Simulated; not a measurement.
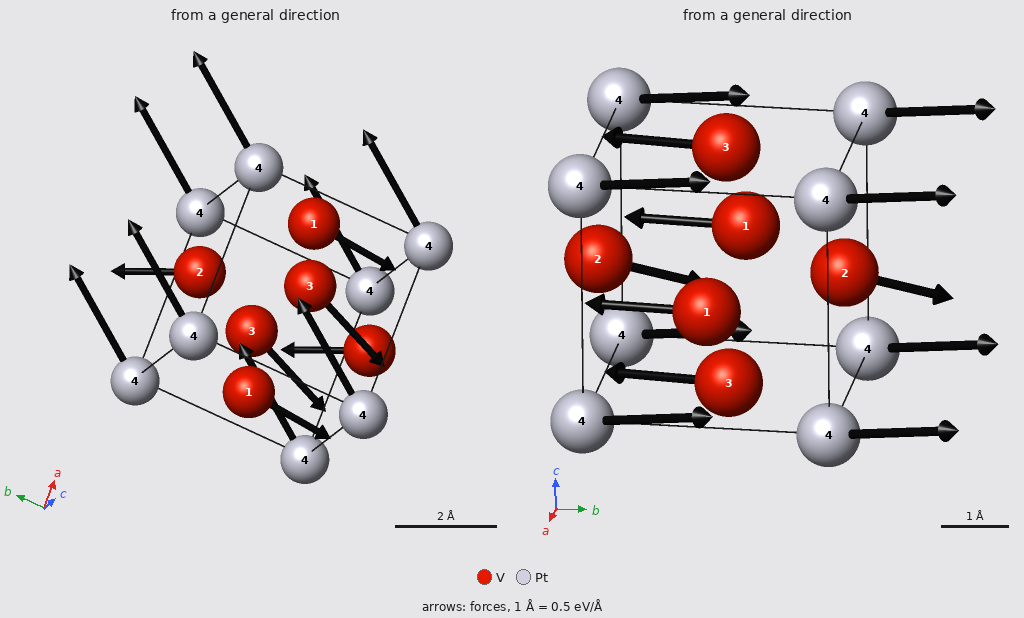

An orthographic spheres-only view of the structure, from two general directions. Atoms at the boundary of the simulation cell (the box) are drawn once for each face, edge or corner they touch. The arrows are the computed forces on the atoms.

System: V₃Pt. Computational set-up: DFT PBEsol, scalar-relativistic, plane waves, PAW, an energy cutoff of 420 eV, k-point mesh 10×10×10, Gaussian smearing of 0.1 eV, no spin polarisation.

Q: Are the atoms in equilibrium?

A: No. The atoms still feel forces of up to about 1.1 eV/Å, far above a usual threshold of 0.01 to 0.03 eV/Å.

Q: Name the atom under the greatest force.

A: Pt4, about 1.1 eV/Å.

Q: How big are the forces on each element on average?

A: Mean magnitudes: about V 0.74 eV/Å, Pt 1.1 eV/Å.

Source of the structure: a structure as deposited in the Crystallography Open Database. The cell was then strained or its atoms displaced on purpose. The program was used for an electronic-structure calculation on it.

The PBEsol single point behind this (4 atoms in its input) took 94 s of wall time on one thread (processor not recorded). The program was a development build.
